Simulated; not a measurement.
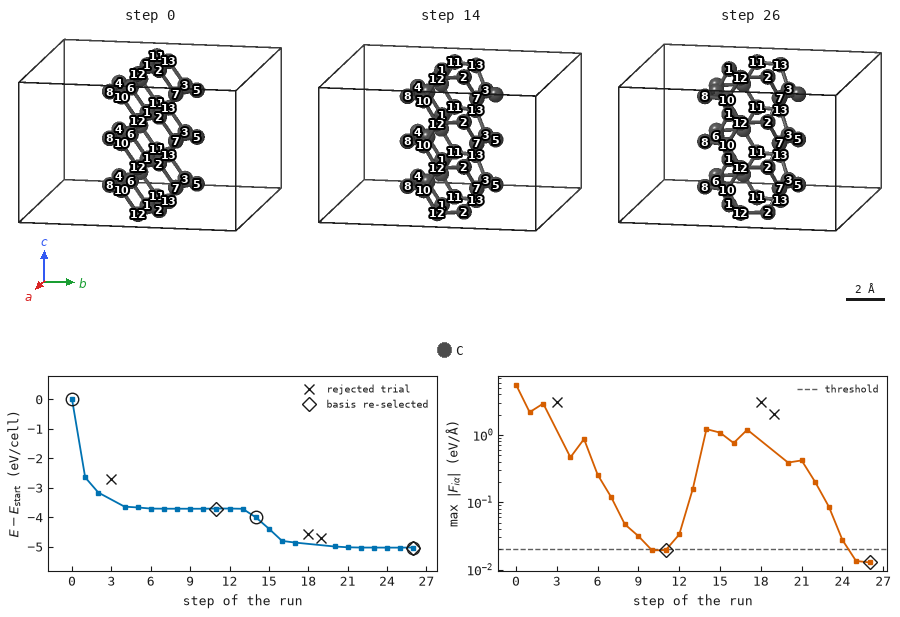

Frames of a relaxation of a wire of composition C, marked on the history of the run. The picture is a ball-and-stick view of the 3 repeat of the cell, with the vacuum cut short, seen slightly off an axis.

Case: wire along [1 1 0], 13 atoms a period.

The calculation used DFT PBE, scalar-relativistic, plane waves, PAW.

The input:
```yaml
crystal:
  lattice:
    - [14.1, 0.0, 0.0]
    - [0.0, 13.8, 0.0]
    - [0.0, 0.0, 2.5254132908]
  atoms:
    - { symbol: C, position: [0.5, 0.4676496945, 0.0], spin: 0.3 }
    - { symbol: C, position: [0.5895536628, 0.5323503055, 0.0], spin: 0.3 }
    - { symbol: C, position: [0.4104463372, 0.5970509165, 0.5], spin: 0.3 }
    - { symbol: C, position: [0.4104463372, 0.3382484725, 0.5], spin: 0.3 }
    - { symbol: C, position: [0.5, 0.6617515275, 0.5], spin: 0.3 }
    - { symbol: C, position: [0.5, 0.4029490835, 0.5], spin: 0.3 }
    - { symbol: C, position: [0.5895536628, 0.5970509165, 0.5], spin: 0.3 }
    - { symbol: C, position: [0.5895536628, 0.3382484725, 0.5], spin: 0.3 }
    - { symbol: C, position: [0.3208926744, 0.4029490835, 0.5], spin: 0.3 }
    - { symbol: C, position: [0.6791073256, 0.4029490835, 0.5], spin: 0.3 }
    - { symbol: C, position: [0.3208926744, 0.4676496945, 0.0], spin: 0.3 }
    - { symbol: C, position: [0.6791073256, 0.4676496945, 0.0], spin: 0.3 }
    - { symbol: C, position: [0.4104463372, 0.5323503055, 0.0], spin: 0.3 }
basis:
  ecutwfc: 420
kpoints:
  mp_grid: { grid: [1, 1, 13] }
hamiltonian:
  xc: pbe
scf:
  occupations: { method: gaussian, width: 0.05 }
  lower_state_search: "off"
output:
  forces: true
  stress: true
  eigenvalues: true
  populations: true
  write_density: true
  write_potential: true
  elf: true
  volumetric_format: npy
magnetization:
  spin_polarized: true
relax:
  adjacent_minimum: "off"
  f_tol: 0.02
  max_steps: 45
  cell: { fix: [a, b, alpha, beta, gamma], stress_tol: 0.03 }
```

Run as
```bash
dft run input.yaml --threads 4 --pin off --max-ram 11264MiB --backend cpu --events-out ev --progress --plain --runs-dir out
```

Q: What happens along the run?

A: The atom that moves furthest relative to the structure's centre is C1 (0.99 Å). Along the periodic axis the drawn cell goes c 7.576 → 7.319 Å (−3.4 %). Some distances before and after: C1–C13 1.546 → 2.983 Å, C1–C6 1.546 → 1.400 Å, C2–C7 1.546 → 1.423 Å, C10–C12 1.546 → 1.426 Å. Near contacts open: C1–C13 (1.55 → 2.98 Å), C1–C2 (1.55 → 2.98 Å). Among the angles between lasting bonds that change: C4–C6–C8 109.5° → 157.4°, C1–C6–C4 109.5° → 95.5°, C1–C6–C1 109.5° → 121.2°. The energy falls by 5.023 eV per cell of the calculation in 21 accepted moves (26 points after the start). Largest force component: 5.6 eV/Å at the start, 0.013 eV/Å at the end. The line search rejected the trial steps at points 3, 18, 19 of the run, counted from 0. At 2 points the geometry stayed and the basis and grid were re-selected for the new cell (energy shift of 7.7 meV per cell of the calculation at most each time). The program noted that the starting moments weren't kept. Energy changes below include the shifts from bases selected anew. From step 0 to 14: C atoms move most (0.50 Å), energy −3.998 eV per cell of the calculation. From step 14 to 26: C1 moves most (0.70 Å), energy −1.025 eV per cell of the calculation.

| step | E − E(0), meV/atom | largest force component, eV/Å | note |
| --- | --- | --- | --- |
| 0 | 0.00 | 5.5885 |  |
| 1 | -203.30 | 2.1788 |  |
| 2 | -242.93 | 2.9258 |  |
| 3 | -208.86 | 3.0877 | rejected |
| 4 | -279.76 | 0.4653 |  |
| 5 | -281.83 | 0.8708 |  |
| 6 | -284.77 | 0.2571 |  |
| 7 | -285.09 | 0.1189 |  |
| 8 | -285.14 | 0.0471 |  |
| 9 | -285.18 | 0.0314 |  |
| 10 | -285.21 | 0.0193 |  |
| 11 | -284.61 | 0.0194 | same geometry, new basis |
| 12 | -284.67 | 0.0333 |  |
| 13 | -285.30 | 0.1592 |  |
| 14 | -307.50 | 1.2207 |  |
| 15 | -337.26 | 1.0832 |  |
| 16 | -369.09 | 0.7591 |  |
| 17 | -373.54 | 1.1965 |  |
| 18 | -350.52 | 3.0506 | rejected |
| 19 | -360.77 | 2.0395 | rejected |
| 20 | -383.72 | 0.3889 |  |
| 21 | -385.74 | 0.4187 |  |
| 22 | -386.49 | 0.1993 |  |
| 23 | -386.49 | 0.0860 |  |
| 24 | -386.65 | 0.0275 |  |
| 25 | -386.66 | 0.0134 |  |
| 26 | -386.38 | 0.0128 | same geometry, new basis |

Limits of the set-up: the k-point mesh may be coarse for a cell with partly filled bands.

Timing: the PBE cell relaxation behind this (13 atoms in its input) took 6.3 min of wall time on 4 threads of Intel Xeon Platinum 8375C (Ice Lake), with a peak memory of 1 GiB. The host was shared with other jobs. The program was a development build.
